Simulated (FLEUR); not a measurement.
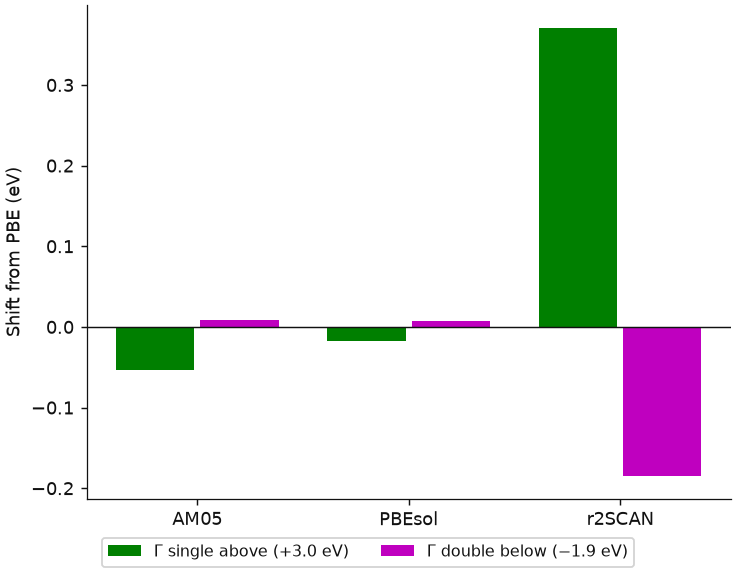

Levels near the Fermi level of Sn, space group I4_1/amd, 2 atoms in the primitive cell (a = 5.880 Å, c = 3.199 Å (tetragonal axes)), a metal, by four methods on one cell, as shifts from PBE. Each level is counted from the Fermi level of its run and named by k point, degeneracy (spin aside) and side; the legend gives its PBE energy.

Which method departs most from PBE, and how?

Answer. r2SCAN: it moves Γ single above by +0.37 eV and Γ double below by −0.18 eV. At these levels the other methods stay within 0.05 eV of PBE.

| method | Γ single above (eV) | Γ double below (eV) |
| --- | --- | --- |
| AM05 | 2.94 | −1.94 |
| PBE | 2.99 | −1.95 |
| PBEsol | 2.97 | −1.94 |
| r2SCAN | 3.36 | −2.13 |

Settings. AM05: all-electron, 9×9×9 k mesh, Fermi-Dirac smearing of 0.05 eV (FLEUR). PBE: all-electron, 9×9×9 k mesh, Fermi-Dirac smearing of 0.05 eV (FLEUR). PBEsol: all-electron, 9×9×9 k mesh, Fermi-Dirac smearing of 0.05 eV (FLEUR). r2SCAN: all-electron, 9×9×9 k mesh, Fermi-Dirac smearing of 0.05 eV (FLEUR). No run carries moments or holds spin-orbit coupling.

Spin-orbit coupling is left out, which matters for Sn. r2SCAN: the meta-GGA is that of a development version, with a GGA for the radial functions and cores and without core tails. The Fermi levels are those of this mesh and smearing.

Wall time of the runs with 2 atoms in the input: r2SCAN equation of state, 62 s; AM05 band structure, 81 s; PBE single point, 93 s; PBEsol single point, 2 min. They ran on one thread of various Arm Neoverse and Intel Xeon processors. Launch command of the longest: `inpgen -f crystal.txt -profile fastHighL; fleur_MPI`. Each time covers all that its run computed. The hosts were shared, so the times are rough.
